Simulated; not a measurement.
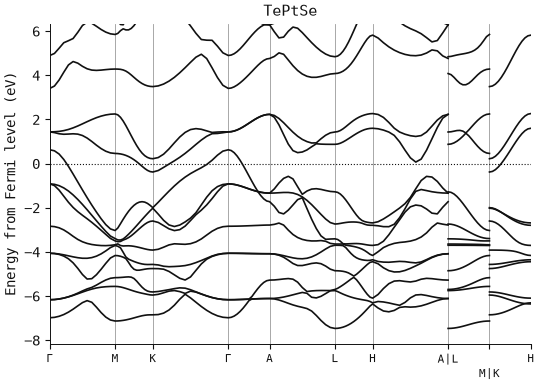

Band structure of TePtSe, space group P3m1, 3 atoms in the cell (a = 3.908 Å, c = 5.342 Å (hexagonal axes)). r2SCAN, built-in PAW, no spin polarisation, no spin-orbit coupling, 8×8×5 k mesh, 500 eV cutoff, Fermi-Dirac smearing of 0.05 eV. Energies are counted from the Fermi level.

A metal: bands cross the Fermi level along this path. At Γ the nearest levels lie 0.92 eV below and 0.63 eV above the Fermi level.

Spin-orbit coupling is left out, which matters for Pt, Te and Se. The PAW data sets were made with another functional. The cell comes from a database of computed structures, and whether it is the stable form of this composition wasn't checked. Bands are joined in order of energy, so crossings between the computed points show as kinks or gaps.

Time and hardware: the r2SCAN band structure behind this (3 atoms in its input) needed 17 s on 2 threads of Intel Xeon Platinum 8375C (Ice Lake), with a peak memory of 0.68 GiB. The host was shared with other jobs. The program was a development build.
